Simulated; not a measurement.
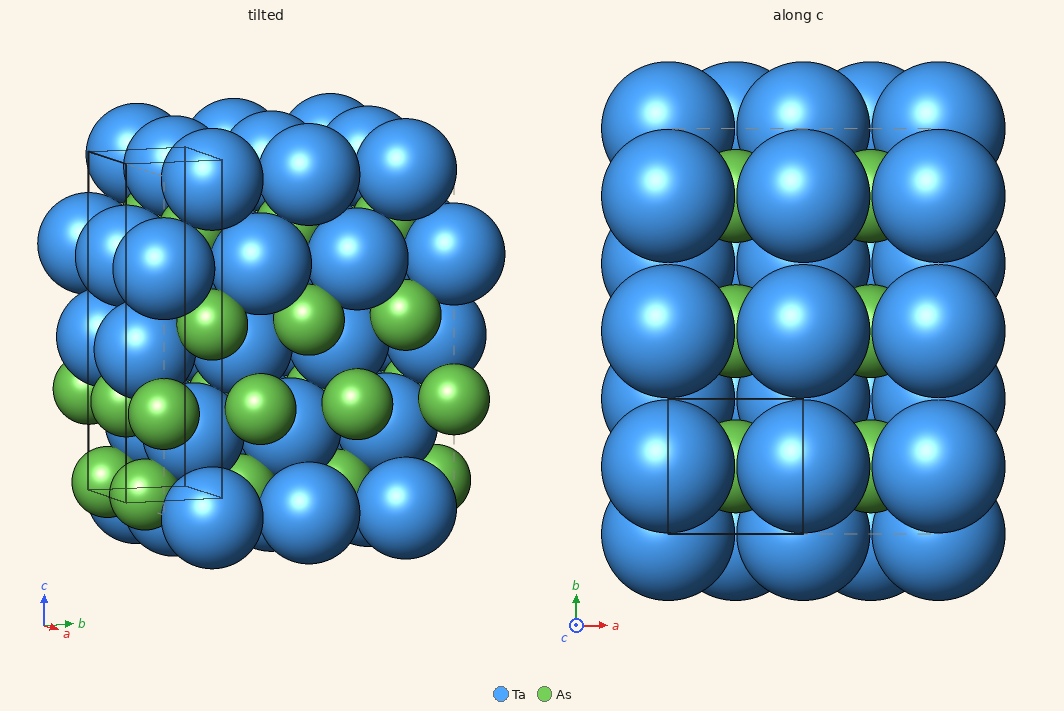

We look at a space-filling model of the crystal slightly off an axis and along the c axis. Solid lines give the conventional unit cell, repeated here 2×3×1 times. Cell: a = 3.429 Å, b = 3.429 Å, c = 11.282 Å, α = 90.00°, β = 90.00°, γ = 90.00°.

Characterise what is shown.

Chemical formula TaAs. Space group: Pmm2 (No. 25). Lattice: primitive orthorhombic. Atoms per cell: 8 (4 Ta, 4 As).

The starting point was a structure listed in the Materials Project. The crystal was then opened or pressed together across a cut. It went into a calculation with the program.

At this level of theory the run's own cell isn't at rest (compressed, at 5 GPa and forces up to 2.3 eV/Å), so its distances can differ from those at equilibrium, the more so the softer the solid.

Cost: the PBEsol single point behind this (8 atoms in its input) took 52 s on 2 threads of Intel Xeon 6975P-C (Granite Rapids), with a peak memory of 1.3 GiB. The host was shared, so the time is rough. The program was a development build.
